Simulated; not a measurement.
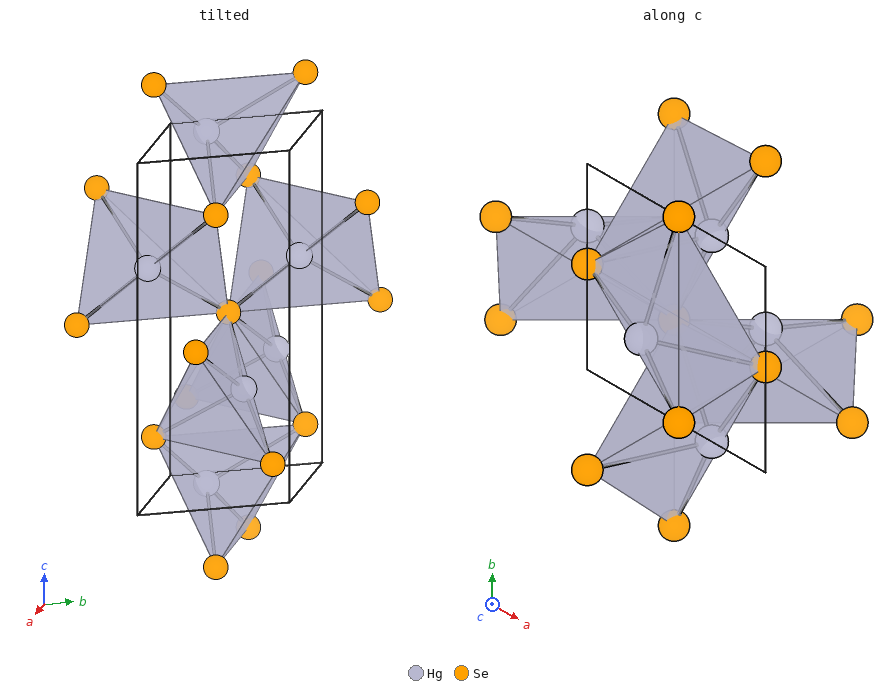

Polyhedral representation of a periodic structure, projected slightly off an axis and along the c axis. The parallelepiped is the conventional unit cell. Some atoms of the next cells are drawn as well.

HgSe, space group P3_221 (No. 154), a = 4.300 Å, b = 4.300 Å, c = 9.806 Å, α = 90.00°, β = 90.00°, γ = 120.00°. It goes back to a structure listed in the Materials Project. Earlier steps of the study may have refined or changed the cell and positions. The program was used for an electronic-structure calculation on it.

This one geometry was computed with an electronic-structure code (DFT, plane waves, PAW) at six levels of theory: PBE with spin-orbit coupling, r2SCAN, LDA, PBE, dielectric-dependent PBE0 (fraction 1/eps_inf of PBE) and HSE06.

Which level gives the highest pressure at this volume, and what does that say about its equilibrium volume?

Highest: PBE with spin-orbit coupling (2.4 GPa) and PBE (2.9 GPa), which points to the largest equilibrium volume. Lowest, with the smallest volume: LDA (-2.6 GPa). Levels within 0.5 GPa of each other can't be told apart.

How does the band gap change with the level of theory?

LDA: a gap of 0.76 eV, indirect; PBE with spin-orbit coupling: a gap of 0.82 eV, indirect, though the smallest direct gap is only 9 meV larger; PBE: a gap of 0.85 eV, indirect; r2SCAN: a gap of 1.07 eV, indirect; dielectric-dependent PBE0 (fraction 1/eps_inf of PBE): a gap of 1.23 eV, indirect; HSE06: a gap of 1.45 eV, indirect.

Collect the results in a table.

| level | cutoff (eV) | k-mesh of the run's cell | gap (eV) | pressure (GPa) |
| --- | --- | --- | --- | --- |
| PBE with spin-orbit coupling | 420 | 12×12×4 | 0.82 | 2.4 |
| r2SCAN | 500 | 12×12×4 | 1.07 | 1.1 |
| LDA | 420 | 12×12×4 | 0.76 | -2.6 |
| PBE | 420 | 12×12×4 | 0.85 | 2.9 |
| dielectric-dependent PBE0 (fraction 1/eps_inf of PBE) | 420 | 6×6×2 | 1.23 | 2.3 |
| HSE06 | 420 | 6×6×2 | 1.45 | 1.1 |

Gaps are taken on the k-mesh, the band path or extra points of each run.

Timing: 6 timed runs behind this (inputs of 6 atoms) took 25 s to 3.5 min of wall time each (median 42 s), on 2 threads of AMD EPYC 7R13 (Zen 3), plus one NVIDIA H100 GPU for 3 of the runs. For example: LDA single point, 25 s on 2 threads; PBE band structure, 39 s on 2 threads; r2SCAN single point, 44 s on 2 threads; HSE06 single point, 96 s on one NVIDIA H100 GPU, with 2 threads. The times give a sense of scale, and aren't a controlled comparison. The hosts were shared, and the program was a development build.
